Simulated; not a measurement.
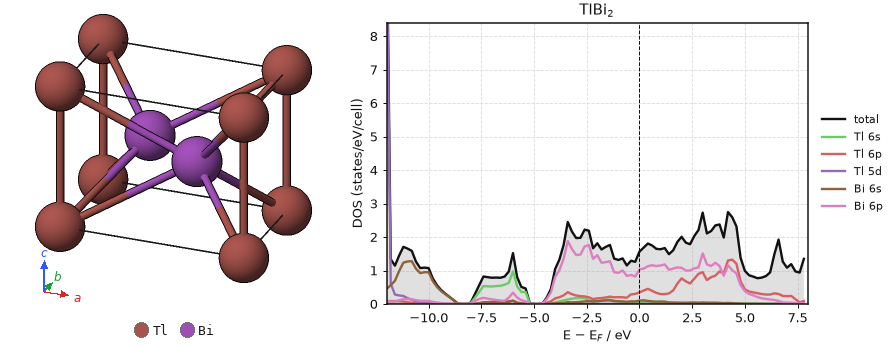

Describe the figure.

Density of states of TlBi2, space group P6/mmm (No. 191), 3 atoms in the cell, beside the structure. Level of theory: DFT, r2SCAN, all-electron LAPW, scalar-relativistic, no spin polarisation, 8×8×11 k mesh. Energies are counted from the Fermi level. The partial curves are projected on atomic shells.

It is a metal. The density of states at the Fermi level is about 1.5 per eV and cell (mean within 0.25 eV), or 0.5 per atom. By projected weight, the states within 0.3 eV of the Fermi level are Bi 6p (65 %) and Tl 6p (25 %).

Spin-orbit coupling is left out, which matters for Bi and Tl.

Run time: the run behind this (3 atoms in its input) took 76 s of wall time on one thread (processor not recorded). The program was a development build.
